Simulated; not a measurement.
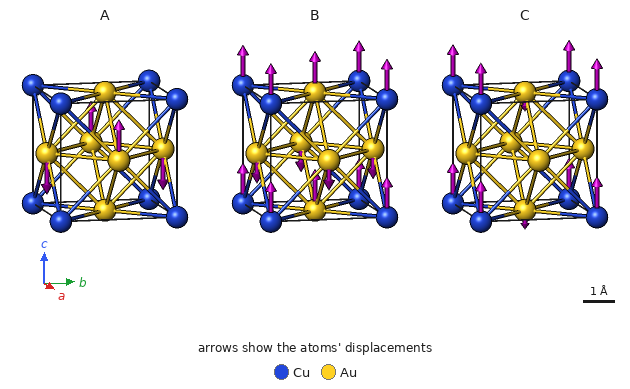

Three optical modes of a crystal of CuAu3 at the zone centre, in no order (one member of each degenerate set). The purple arrows give the relative displacements of the atoms. Style: ball-and-stick. Shown: the cell of the calculation, slightly off an axis.

Level of theory: DFT LDA, scalar-relativistic, plane waves, PAW. Settings: plane-wave cutoff 420 eV; k-point mesh 10 × 10 × 10; occupations fermi dirac; smearing width 0.15 eV; no spin polarisation.

The frequencies depend somewhat on the k-mesh and the smearing.

**Order them from the lowest to the highest frequency (imaginary ones first).**

A (89 cm⁻¹), C (116 cm⁻¹), B (174 cm⁻¹). A, T₂u: The Cu atoms stay at rest; all motion is along c; atoms of one kind move against one another, with no net shift of their sublattice. C, T₁u: All motion is along c; the kinetic energy is shared as Cu 76 %, Au 24 %. B, T₁u: All motion is along c; the kinetic energy is shared as Au 86 %, Cu 14 %. The crystal is metallic in this run.

A run of the LDA phonon calculation behind this needed 4.4 min (wall time) on one thread of Arm Neoverse V2, with a peak memory of 1.8 GiB. Command: `dft run input.yaml --threads 1 --pin off --max-ram 3072MiB --backend cpu --events-out ev --progress --plain --runs-dir out`. The host was shared, and the program was a development build.
